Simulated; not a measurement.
Given this structure:

```
Al
1.0
     3.91469    0.00000    0.00000
     0.00000    3.91469    0.00000
     0.00000    0.00000    3.91469
Al
3
Direct
  0.50000 0.50000 0.00000
  0.50000 0.00000 0.50000
  0.00000 0.50000 0.50000
```

Before looking at a picture, describe the arrangement of atoms.

Answer. The element is aluminium. Its lattice is primitive cubic, its space group Pm-3m (No. 221). The cell holds three atoms. Each Al atom is coordinated by eight Al at 2.77 Å. The bonds build a three-dimensional framework.

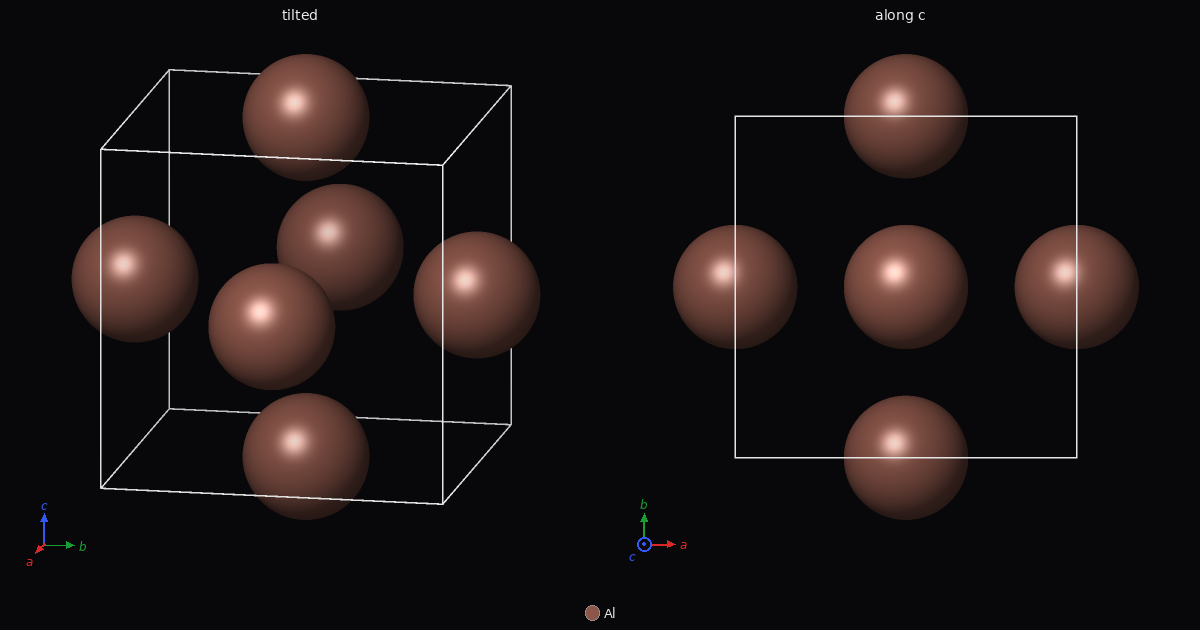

An orthographic spheres-only view of the structure, slightly off an axis and along the c axis. Atoms at the boundary of the conventional unit cell (the box) are drawn once for each face, edge or corner they touch. Colours: aluminium brown.

It goes back to a structure based on an entry of the Materials Project. Relaxation method: DFT PBE, scalar-relativistic, plane waves, PAW.

Run time: the PBE cell relaxation behind this (3 atoms in its input) took 2.3 s of wall time on 2 threads of Intel Xeon Platinum 8488C (Sapphire Rapids), with a peak memory of 0.39 GiB. The host was shared with other jobs. The program was a development build.
